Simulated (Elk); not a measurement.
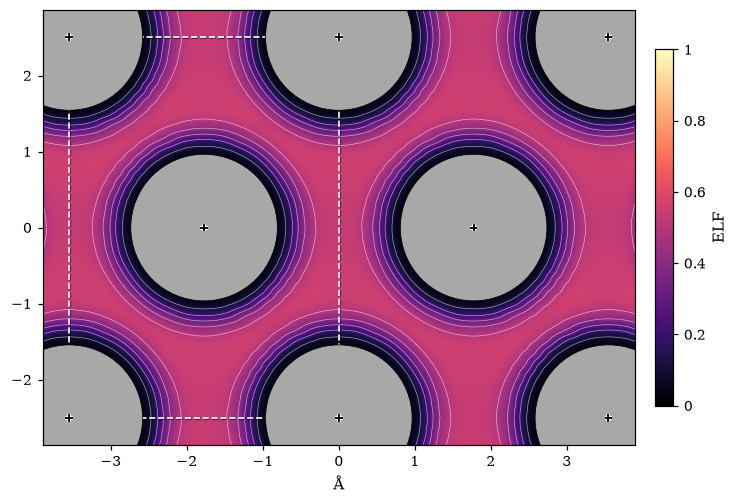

The electron localisation function on a plane through atoms (crosses mark nuclei in the plane; grey discs cover the cores).

The calculation used DFT, PBE, all-electron APW+lo, Dirac cores, scalar-relativistic bands (Elk).

Candidates:
A. Mg, a = 3.55 Å, b = 3.55 Å, c = 3.55 Å, α = 90.00°, β = 90.00°, γ = 90.00°. Space group Im-3m; a structure from a database of computed crystals, not necessarily the ambient phase.
B. InSb, a = 6.48 Å, b = 6.48 Å, c = 6.48 Å, α = 90.00°, β = 90.00°, γ = 90.00°. Space group F-43m.
C. W, a = 4.01 Å, b = 4.01 Å, c = 4.01 Å, α = 90.00°, β = 90.00°, γ = 90.00°. Space group Fm-3m.

### Which system is this?

Candidate A: Mg on the (101̄) plane of the conventional cell, which holds Mg. Mg–Mg (3.07 Å): the ELF reaches about 0.55 near the midpoint.

Time and hardware: 3 timed runs behind this took 21 s to 3.5 min of wall time each, on one thread of Arm Neoverse N1 (where recorded). Launch command: `OMP_NUM_THREADS=1 elk`. Some hosts were shared with other jobs.
